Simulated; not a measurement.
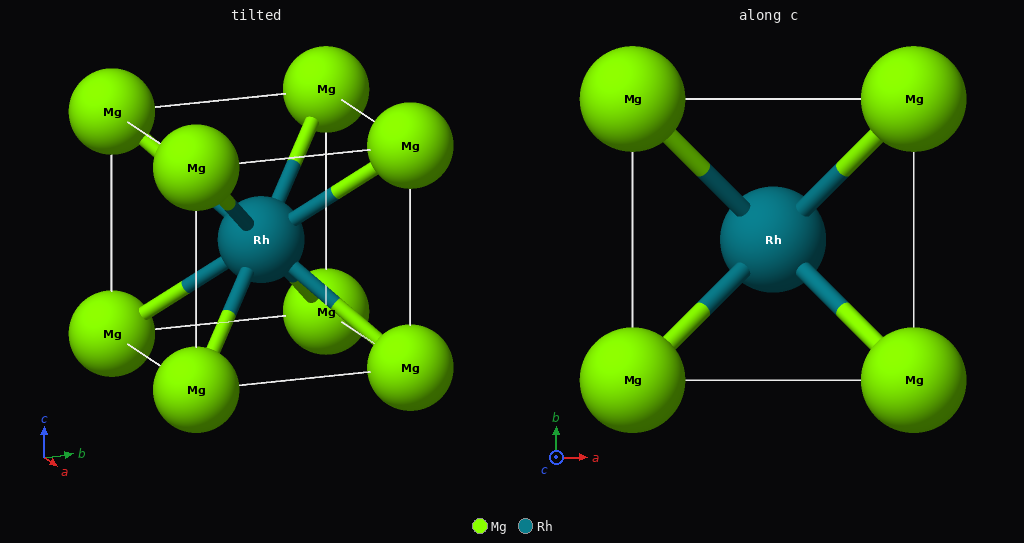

Ball-and-stick drawing of the structure, looking slightly off an axis and along the c axis. One conventional unit cell is framed, with atoms on its boundary repeated.

MgRh, caesium chloride (CsCl, B2) type, space group Pm-3m (No. 221), a = 3.122 Å, b = 3.122 Å, c = 3.122 Å, α = 90.00°, β = 90.00°, γ = 90.00°. The cell started as a structure as deposited in the Crystallography Open Database. Earlier steps of the study may have refined or changed the cell and positions. It was the input of a calculation with the program.

This one geometry was computed with an electronic-structure code (DFT, plane waves, PAW) at four levels of theory: LDA, r2SCAN, PBE with spin-orbit coupling and PBE.

Which level gives the highest pressure at this volume, and what does that say about its equilibrium volume?

Highest: PBE with spin-orbit coupling (0.0 GPa) and PBE (0.0 GPa), which points to the largest equilibrium volume. Lowest, with the smallest volume: LDA (-8.7 GPa). Levels within 0.5 GPa of each other can't be told apart.

How does the band gap change with the level of theory?

All levels give a metal.

Collect the results in a table.

| level | cutoff (eV) | k-mesh of the run's cell | gap (eV) | pressure (GPa) |
| --- | --- | --- | --- | --- |
| LDA | 420 | 14×14×14 | metal | -8.7 |
| r2SCAN | 500 | 14×14×14 | metal | -3.7 |
| PBE with spin-orbit coupling | 420 | 14×14×14 | metal | 0.0 |
| PBE | 420 | 14×14×14 | metal | 0.0 |

Gaps are taken on the k-mesh, the band path or extra points of each run.

Wall time of the runs with 2 atoms in the input: PBE single point, 13 s; LDA single point, 14 s; r2SCAN single point, 21 s; PBE single point with spin-orbit coupling, 27 s. They ran on one thread of Arm Neoverse V2. Launch command: `dft run input.yaml --threads 1 --pin off --max-ram 2560MiB --backend cpu --events-out ev --progress --plain --runs-dir out`. The times give a sense of scale, and aren't a controlled comparison. The hosts were shared, so the times are rough. The program was a development build.
